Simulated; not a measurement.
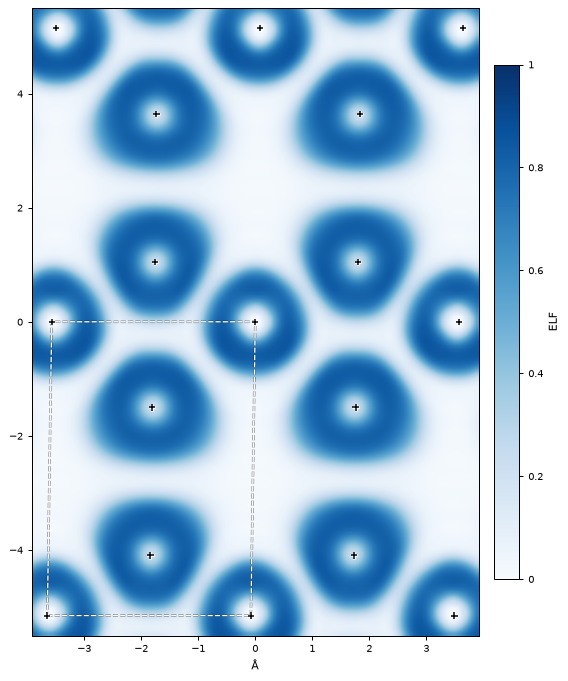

The electron localisation function on a plane through atoms (crosses mark nuclei in the plane).

The calculation used DFT PBE, scalar-relativistic, plane waves, PAW.

Candidates:
A. Si2W, a = 3.23 Å, b = 3.23 Å, c = 7.87 Å, α = 90.00°, β = 90.00°, γ = 90.00°. Space group I4/mmm.
B. HfO2, a = 5.10 Å, b = 5.10 Å, c = 5.10 Å, α = 90.00°, β = 90.00°, γ = 90.00°. Space group Fm-3m.
C. ZrO2, a = 3.57 Å, b = 3.59 Å, c = 5.15 Å, α = 89.55°, β = 89.15°, γ = 89.00°. Space group P1; changed on purpose from its base cell (all atoms moved at random (sigma 0.03 A a component), cell strained at random (sigma 0.01)); not relaxed (largest force 1.1 eV/Å); computed pressure about 10 GPa in this cell.

Which system is this?

Candidate C: ZrO2 on the (010) plane of the conventional cell, which holds Zr and O. Zr–O (2.05 Å): the ELF peaks at about 0.85 in the valence shell of O, 0.6 Å from its nucleus, and drops to about 0.25 between the two atoms (no localised pair shows between them). Zr–O (2.09 Å): the ELF peaks at about 0.85 in the valence shell of O, 0.6 Å from its nucleus, and drops to about 0.25 between the two atoms (no localised pair shows between them).

Timing: 3 timed runs behind this (PBE single point; inputs of 3 to 6 atoms) took 3.2 to 37 s of wall time each, on 1 to 2 threads of AMD EPYC 9R45 (Zen 5) or Intel Xeon 6975P-C (Granite Rapids). The hosts were shared, so the times are rough. The program was a development build.
